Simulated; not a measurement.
YSe

```
Y Se
1.0
     5.75903    0.00000    0.00000
     0.00000    5.75903    0.00000
     0.00000    0.00000    5.75903
Y Se
4 4
Direct
  0.00000 0.00000 0.00000
  0.50000 0.50000 0.00000
  0.50000 0.00000 0.50000
  0.00000 0.50000 0.50000
  0.50000 0.00000 0.00000
  0.00000 0.50000 0.00000
  0.00000 0.00000 0.50000
  0.50000 0.50000 0.50000
```

Space group Fm-3m; computed without spin polarisation.

These are results of DFT r2SCAN, scalar-relativistic, plane waves, PAW, not measurements.

The density is the valence pseudo-density of a PAW calculation; it isn't the true density close to the nuclei.

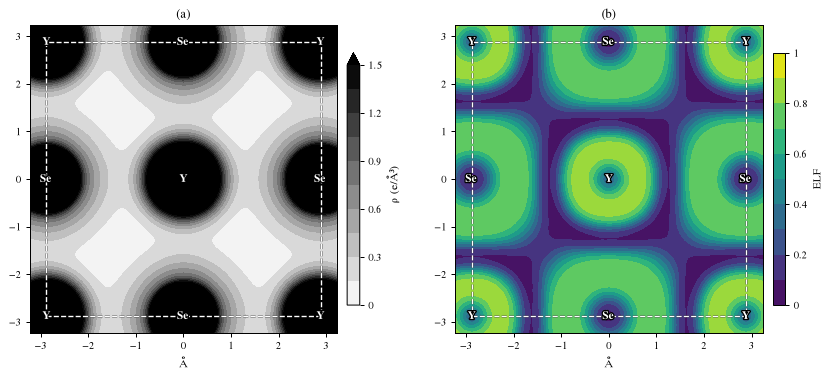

Figure 1. (a) valence electron density; (b) ELF on the (100) plane of the conventional cell.

Read the bonding off the picture.

Answer. The plane passes through Y and Se nuclei.
Y–Se (2.88 Å): the density is about 0.23 e/Å³ at the midpoint; the ELF is about 0.25 at the midpoint (no shared electron pair shows on this line).
Between the atoms the lowest density in this plane is 0.08 e/Å³.
The features right at Y lie inside the PAW spheres, where the map follows smoothed inner orbitals and isn't to be read closely.

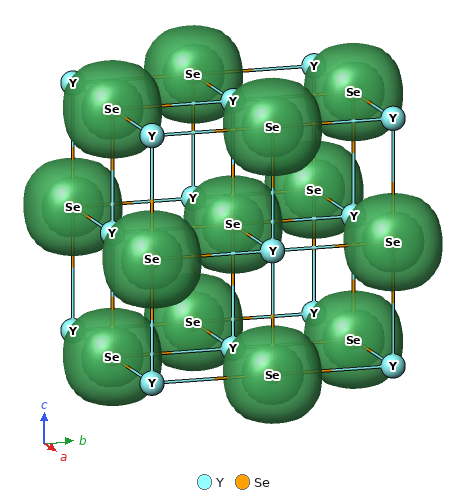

Figure 2. Isosurface of the ELF at 0.75 (green), seen slightly off an axis. Core shells and regions of very low density are left out. Sticks mark near contacts.

What do the ELF domains correspond to?

Answer. The surface consists of four regions wrapped around Se (the valence shell of each), counted in one cell of 8 atoms. Regions shared between cells count once.

Which way does charge flow, and how much by Bader's partition?

Answer. Electrons move from Y towards Se. Bader charges: Y +1.68 and Se −1.68 e.

Does the calculation give a band gap?

Answer. It has no gap at the Fermi level in this calculation.

Cost: the r2SCAN single point behind this (2 atoms in its input) took 35 s (wall time) on one thread of Arm Neoverse V1, with a peak memory of 0.48 GiB. The command was `dft run input.yaml --threads 1 --pin off --max-ram 2560MiB --backend cpu --events-out ev --progress --plain --runs-dir out`. The host was shared with other jobs. The program was a development build.
